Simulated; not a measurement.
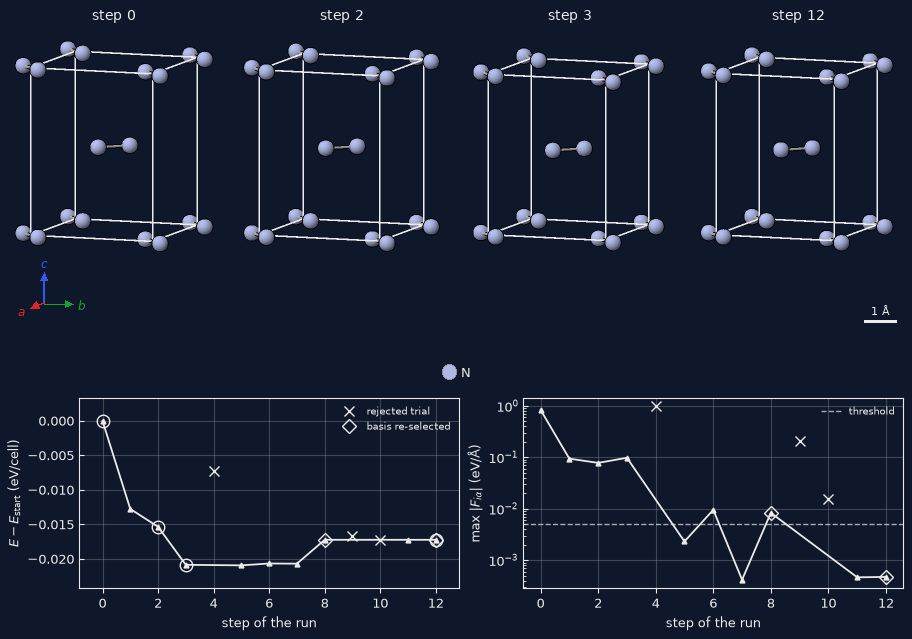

Frames of a relaxation of solid N (built on the database structure type), marked on the history of the run. A ball-and-stick model of the cell of the calculation, seen slightly off an axis.

The calculation used DFT, r2SCAN+rVV10, plane waves, PAW. Set-up: plane-wave cutoff 500 eV; k-point mesh 6 × 6 × 4; occupations fermi dirac; smearing width 0.02 eV; no spin polarisation; cell and atoms relaxed; force threshold 0.005 eV/Å.

### What happens along the run?

The energy falls by 17.2 meV per cell of the calculation in 7 accepted moves (12 points after the start). The largest force component goes from 0.84 to 0.00047 eV/Å. The pressure goes from −1.80 to 0.00 GPa. The line search rejected the trial steps at points 4, 9, 10 of the run, counted from 0. The SCF was repeated twice at an unchanged geometry on a basis and grid sized afresh for the cell, which shifted the energy by 3.5 meV per cell of the calculation at most. The largest moves relative to the cell, 0.014 Å, are those of N atoms. The drawn cell changes as follows: a = b 4.094 → 3.961 Å (−3.3 %), c 5.325 → 5.133 Å (−3.6 %); the volume changes by −9.8 %. Among the contacts that change: N–N 1.102 → 1.093 Å. The space group stays P4_2/mnm (No. 136). Cost: 92 s on 2 threads of Arm Neoverse N1, with other jobs on the host, peak memory 0.62 GiB. Energy changes below include the shifts from bases selected anew. From step 0 to 2: volume −3.8 %, energy −15.3 meV per cell of the calculation. From step 2 to 3: volume −7.8 %, energy −5.5 meV per cell of the calculation. From step 3 to 12: volume +1.7 %, energy +3.6 meV per cell of the calculation.

```
step  E − E(0), meV/atom  largest force component, eV/Å  pressure, GPa  volume, Å³/atom                      note
   0                0.00                         0.8408          -1.80           22.316                          
   1               -3.19                         0.0945          -0.03           21.885                          
   2               -3.83                         0.0781          -0.02           21.477                          
   3               -5.21                         0.0981           0.26           19.797                          
   4               -1.83                         0.9805          -2.01           20.073                  rejected
   5               -5.23                         0.0023           0.03           19.923                          
   6               -5.16                         0.0095           0.02           20.149                          
   7               -5.17                         0.0004           0.00           20.134                          
   8               -4.30                         0.0083           0.02           20.134  same geometry, new basis
   9               -4.15                         0.2121          -0.43           20.134                  rejected
  10               -4.30                         0.0155          -0.03           20.134                  rejected
  11               -4.30                         0.0005           0.00           20.134                          
  12               -4.30                         0.0005           0.00           20.134  same geometry, new basis
```
